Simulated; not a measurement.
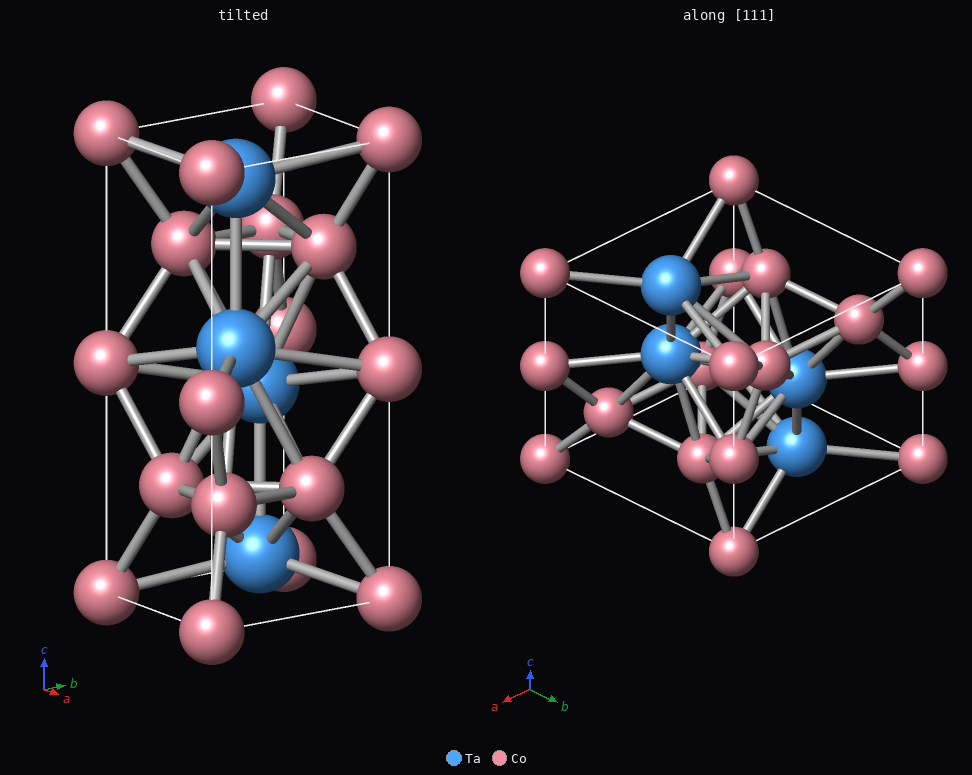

Shown here is a ball-and-stick view of the crystal, taken slightly off an axis and along [111]. Thin lines show the conventional unit cell, with boundary atoms drawn in all their periodic places. Cell: a = 4.765 Å, b = 4.765 Å, c = 7.743 Å, α = 90.00°, β = 90.00°, γ = 120.00°.

- Formula: TaCo$_{2}$.
- The lattice is primitive hexagonal and the space group P6_3/mmc (No. 194).
- The cell has 12 atoms, namely 4 Ta, 8 Co.
- Each Ta atom is coordinated by twelve Co and four Ta (about 2.8 Å to Co, 2.9 Å to Ta). Around each Co lie six Ta and six Co (about 2.8 Å to Ta, 2.4 Å to Co).
- The bonds build a three-dimensional framework.

The structure comes from a structure listed in the Materials Project. The structure drawn was relaxed with DFT PBE, scalar-relativistic, plane waves, PAW.

The PBE cell relaxation behind this (12 atoms in its input) needed 28 min (wall time) on one thread of Arm Neoverse V1, with a peak memory of 1.9 GiB. The host was shared with other jobs. The program was a development build.
